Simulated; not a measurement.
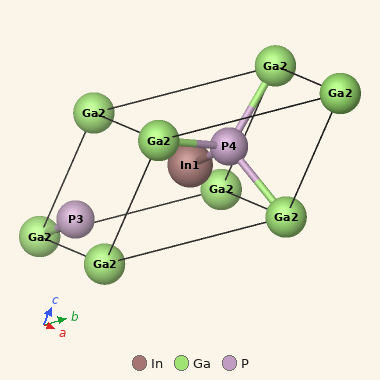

The system is InGaP2 (R3m, No. 160; 4 atoms in the cell); the picture shows the reference structure. The energy is mapped over volume and the cell's shape. Coordinates scanned: (1) volume per atom; (2) c/a of the conventional cell. Nothing is relaxed (fractional coordinates fixed). Grid: 7 × 7 points. Points are written as (first, second). All energies are given in meV/atom relative to the lowest grid point. The band gap closes in part of the range. Theory: DFT PBEsol, scalar-relativistic, plane waves, PAW. Settings: cutoff 420 eV, k-mesh 9×9×9, gaussian smearing 0.05 eV, no spin polarisation.

Its coordinates:

```yaml
crystal:
  lattice:
    - [1.99964, 1.15449, 6.56245]
    - [-1.99964, 1.15449, 6.56245]
    - [0.00000, -2.30898, 6.56245]
  atoms:
    - { symbol: In, position: [0.50072, 0.50072, 0.50072] }
    - { symbol: Ga, position: [0.00006, 0.00006, 0.00006] }
    - { symbol: P, position: [0.11936, 0.11936, 0.11936] }
    - { symbol: P, position: [0.62986, 0.62986, 0.62986] }
```

Range: volume per atom from 19.09 to 26.36 Å³; c/a of the conventional cell from 4.543 to 5.334.

**Predict the map.**

The lowest grid point is at (22.72 Å³, 4.923). It is the only kind of minimum in the scanned range. The highest grid point, (19.09 Å³, 4.543), lies 264 meV/atom above the lowest. Round the minimum the two coordinates are nearly uncoupled.

```
c/a of the conventional cell ↓, volume per atom →  19.09  20.30  21.51  22.72  23.94  25.15  26.36
                                            5.334    246    128     65     44     53     86    135
                                            5.193    212     98     38     20     32     67    118
                                            5.056    192     80     22      5     19     54    107
                                            4.923    186     74     17      0     14     50    102
                                            4.793    195     82     23      5     18     53    105
                                            4.667    221    104     42     22     32     66    116
                                            4.543    264    142     75     51     57     87    134
```

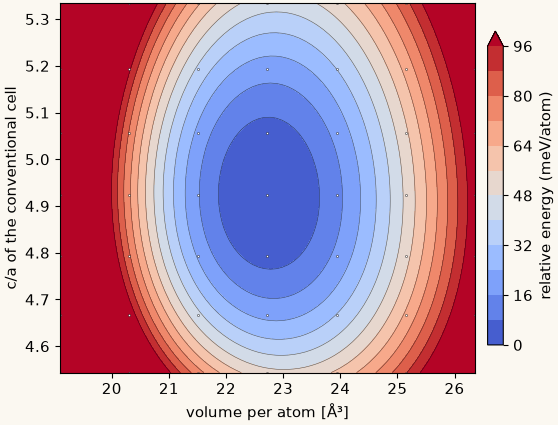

In the figure: filled contours, dots at the grid points, one colour for all values above the top of the scale. Between grid points the surface is interpolated.

Each point was launched as `dft run input.yaml --threads 1 --pin off --max-ram 2048MiB --backend cpu --events-out ev --progress --plain --runs-dir out`. Time for the 49 points that were run: 5.6 min on 1 thread of AMD EPYC 9R45 96-Core Processor (Zen 5) (shared host).

PAW datasets: the set soft_1.
